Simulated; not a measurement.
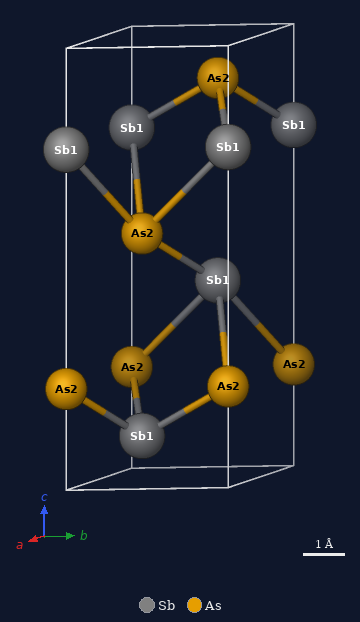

Figure 1. The input geometry of the first run (ball-and-stick view of the cell 3 times as large as that of the calculation, set on its symmetry axes, seen slightly off an axis; atoms are numbered from 1 in the order of the input). Near neighbours in the crystal (not all of them lie inside the picture): Sb has 6 As at 2.73 to 3.30 Å; As has 6 Sb at 2.73 to 3.30 Å.

**SbAs: a changed input and its effect**

System: SbAs (2 atoms in the cell).
Method of the first run: DFT PBE+D3(BJ), scalar-relativistic, plane waves, PAW, no spin polarisation.

The structure derives from a Materials Project entry. Text and figures count atoms from 1; the logs count them from 0 in places.

### Input file, the first run
```yaml
crystal:
  lattice:
    - [2.0327141219, 1.1735880455, 3.7165943]
    - [-2.0327141219, 1.1735880455, 3.7165943]
    - [0.0, -2.3471760909, 3.7165943]
  atoms:
    - { symbol: Sb, position: [0.22909841, 0.22909841, 0.22909841] }
    - { symbol: As, position: [0.77089959, 0.77089959, 0.77089959] }
basis:
  ecutwfc: 420
kpoints:
  mp_grid: { grid: [6, 6, 6] }
hamiltonian:
  xc: pbe
  dispersion: d3bj
scf:
  occupations: { method: gaussian, width: 0.1 }
output:
  forces: true
  stress: true
  eigenvalues: true
```

Command:
```bash
dft run input.yaml --threads 1 --pin off --max-ram 2560MiB --backend cpu --events-out ev --progress --plain --runs-dir out
```

Hardware: 1 thread of Arm Neoverse V2, 128 GiB of memory available, shared host.

### Output, shortened to warnings, some set-up lines, iterations and results (the first run)
```
Basis set: ecut = 420 eV, 1027 PW (Γ), exchange–correlation on 60×60×60 points (8 copies of the dense FFT grid, shifted against one another)
Symmetry: 6 space group operations
k-points: 32 of 216 (time reversal used)
Initial density: superposition of atomic densities (neutral atoms: chi_scale 0, normalization atom), corrected by the library's trained network
[...]
SCF iter   1: F=—  HF=-11341.540624 eV  |F-HF|=—  |Δ(HF+E_count)|=         —  Δρ=1.76e-3  dr2=2.53e-3  ethr=1.77e-3  ⟨swp⟩=5.5  Hψ=2952  notcnv=0
SCF iter   2: F=—  HF=-11341.539459 eV  |F-HF|=—  |Δ(HF+E_count)|=   1.16e-3  Δρ=8.06e-4  dr2=5.10e-4  ethr=8.44e-6  ⟨swp⟩=2.8  Hψ=1384  notcnv=0
SCF iter   3: F=—  HF=-11341.539486 eV  |F-HF|=—  |Δ(HF+E_count)|=   2.68e-5  Δρ=2.92e-4  dr2=5.59e-5  ethr=1.70e-6  ⟨swp⟩=2.9  Hψ=1089  notcnv=0
SCF iter   4: F=—  HF=-11341.539481 eV  |F-HF|=—  |Δ(HF+E_count)|=   5.68e-6  Δρ=8.28e-5  dr2=2.95e-6  ethr=1.86e-7  ⟨swp⟩=2.6  Hψ=1080  notcnv=0
SCF iter   5: F=—  HF=-11341.539482 eV  |F-HF|=—  |Δ(HF+E_count)|=   1.06e-6  Δρ=2.23e-5  dr2=1.56e-7  ethr=9.85e-9  ⟨swp⟩=2.0  Hψ=1080  notcnv=0
SCF iter   6: F=-11341.539482 eV  HF=-11341.539482 eV  |F-HF|=2.60e-8  |Δ(HF+E_count)|=   2.98e-7  Δρ=7.33e-6  dr2=1.54e-8  ethr=3.33e-10  ⟨swp⟩=6.2  Hψ=2699  notcnv=0
SCF 1 converged in 6 iterations: F = -11341.539482 eV  dr2 = 1.54e-8
SCF converged after 6 iterations
Free energy (F): -11341.539482 eV
Harris-Foulkes:  -11341.539482 eV  (|F-HF|=2.60e-8)
Internal energy: -11341.537793 eV  (E = F + TS)
E sigma→0 (E₀):  -11341.538637 eV
Entropy (-TS):   -0.001689 eV (-0.845 meV/atom)
Fermi energy:    9.839558 eV
--- Per-component energies (eV) ---
  E_band       = -414.749426
  E_kinetic    = 308.871581
  E_local      = -3353.076718  (includes V_loc(G=0)·N_el)
  E_nonlocal   = -308.847391
  E_hartree    = 1687.116951
  E_xc         = -217.497096
  E_vxc        = -175.194121  (∫ρ·V_xc dr)
  E_paw        = -6409.545617  (= ΣΔE_a)
  E_vpaw       = -260.734779  (= ΣTr[D̂ρ^β])
  E_aug_tail   = 0.000007  (compensation charges beyond the density's cutoff)
  E_ewald      = -3047.694711
  E_disp       = -0.864798  (pairwise vdW)
  E_smearing   = -0.001689  (= −TS)
  E_closure    = 0.000000  (closes the sum)
  Σ components = -11341.539482   (vs F -11341.539482, Δ=0.00e0)
--- Forces (eV/Å), atoms counted from 1 ---
  atom   1  Sb     0.00000000     0.00000000     0.11143512
  atom   2  As    -0.00000000    -0.00000000    -0.11145234
  max |Σ_I F_I| component: 1.72e-5 eV/Å
--- Stress (GPa, compression-positive) ---
       -1.366141      -0.000000       0.000000
        0.000000      -1.366141      -0.000000
        0.000000      -0.000000      -2.328867
  P = ⅓ Tr σ = -1.6870 GPa (-16.870 kbar)
```

The second run used a changed input.

### The two runs side by side

```tsv
quantity	the first run	the second run
outcome	converged	converged
free energy per atom (eV)	−5670.7697	−5670.7515
energy per atom, smearing taken to zero (eV)	−5670.7693	−5670.7512
gap on the mesh (eV)	0.00	0.00
pressure (GPa)	−1.69	−1.50
largest force (eV/Å)	0.111	0.171
SCF iterations	6	7
irreducible k-points	32	189
plane waves at Γ	1027	1027
wall time (shared host)	3 s	21 s
```

What was changed in the input?

The change (lines with − go, lines with + come):
```diff
-  mp_grid: { grid: [6, 6, 6] }
+  mp_grid: { grid: [12, 12, 12] }
+  populations: true
```

The free energy of the second run is 18.2 meV per atom higher, which measures how much it depends on this numerical setting. The pressure goes from −1.69 to −1.50 GPa. The largest force goes from 0.111 to 0.171 eV/Å. The SCF takes 7 iterations against 6. The irreducible k-points go from 32 to 189. On the same kind of shared host the second run took about 6.9 times as long.

### Output, shortened to warnings, some set-up lines, iterations and results (the second run)
```
Basis set: ecut = 420 eV, 1027 PW (Γ), exchange–correlation on 60×60×60 points (8 copies of the dense FFT grid, shifted against one another)
Symmetry: 6 space group operations
k-points: 189 of 1728 (time reversal used)
Initial density: superposition of atomic densities (neutral atoms: chi_scale 0, normalization atom), corrected by the library's trained network
[...]
SCF iter   1: F=—  HF=-11341.504444 eV  |F-HF|=—  |Δ(HF+E_count)|=         —  Δρ=2.11e-3  dr2=3.35e-3  ethr=1.77e-3  ⟨swp⟩=5.6  Hψ=17601  notcnv=0
SCF iter   2: F=—  HF=-11341.503013 eV  |F-HF|=—  |Δ(HF+E_count)|=   1.43e-3  Δρ=1.07e-3  dr2=7.56e-4  ethr=1.12e-5  ⟨swp⟩=2.6  Hψ=7712  notcnv=0
SCF iter   3: F=—  HF=-11341.503016 eV  |F-HF|=—  |Δ(HF+E_count)|=   3.62e-6  Δρ=2.88e-4  dr2=5.32e-5  ethr=2.52e-6  ⟨swp⟩=3.0  Hψ=6436  notcnv=0
SCF iter   4: F=—  HF=-11341.503007 eV  |F-HF|=—  |Δ(HF+E_count)|=   9.74e-6  Δρ=1.33e-4  dr2=1.35e-5  ethr=1.77e-7  ⟨swp⟩=2.0  Hψ=6428  notcnv=0
SCF iter   5: F=—  HF=-11341.503008 eV  |F-HF|=—  |Δ(HF+E_count)|=   9.44e-7  Δρ=5.68e-5  dr2=3.22e-6  ethr=4.49e-8  ⟨swp⟩=3.0  Hψ=6432  notcnv=0
SCF iter   6: F=—  HF=-11341.503008 eV  |F-HF|=—  |Δ(HF+E_count)|=   3.84e-7  Δρ=2.19e-5  dr2=3.87e-7  ethr=1.07e-8  ⟨swp⟩=2.0  Hψ=4628  notcnv=0
SCF iter   7: F=-11341.503008 eV  HF=-11341.503008 eV  |F-HF|=1.27e-9  |Δ(HF+E_count)|=   1.35e-7  Δρ=6.52e-6  dr2=3.24e-8  ethr=3.33e-10  ⟨swp⟩=6.0  Hψ=17193  notcnv=0
SCF 1 converged in 7 iterations: F = -11341.503008 eV  dr2 = 3.24e-8
SCF converged after 7 iterations
Free energy (F): -11341.503008 eV
Harris-Foulkes:  -11341.503008 eV  (|F-HF|=1.27e-9)
Internal energy: -11341.501942 eV  (E = F + TS)
E sigma→0 (E₀):  -11341.502475 eV
Entropy (-TS):   -0.001066 eV (-0.533 meV/atom)
Fermi energy:    9.906054 eV
--- Per-component energies (eV) ---
  E_band       = -414.492263
  E_kinetic    = 308.989203
  E_local      = -3353.375117  (includes V_loc(G=0)·N_el)
  E_nonlocal   = -308.831140
  E_hartree    = 1687.362788
  E_xc         = -217.514623
  E_vxc        = -175.218636  (∫ρ·V_xc dr)
  E_paw        = -6409.573551  (= ΣΔE_a)
  E_vpaw       = -260.781551  (= ΣTr[D̂ρ^β])
  E_aug_tail   = 0.000007  (compensation charges beyond the density's cutoff)
  E_ewald      = -3047.694711
  E_disp       = -0.864798  (pairwise vdW)
  E_smearing   = -0.001066  (= −TS)
  E_closure    = 0.000000  (closes the sum)
  Σ components = -11341.503008   (vs F -11341.503008, Δ=0.00e0)
--- Forces (eV/Å), atoms counted from 1 ---
  atom   1  Sb    -0.00000000     0.00000000     0.17131012
  atom   2  As     0.00000000    -0.00000000    -0.17129329
  max |Σ_I F_I| component: 1.68e-5 eV/Å
--- Stress (GPa, compression-positive) ---
       -1.245852       0.000000       0.000000
        0.000000      -1.245852      -0.000000
        0.000000      -0.000000      -2.023196
  P = ⅓ Tr σ = -1.5050 GPa (-15.050 kbar)
--- Löwdin populations: 2 sites ---
  site symbol       q [e]
     0     Sb     14.6812
     1     As     15.2493
  spilling = 0.002318 (of n_electrons = 30.000000)
```
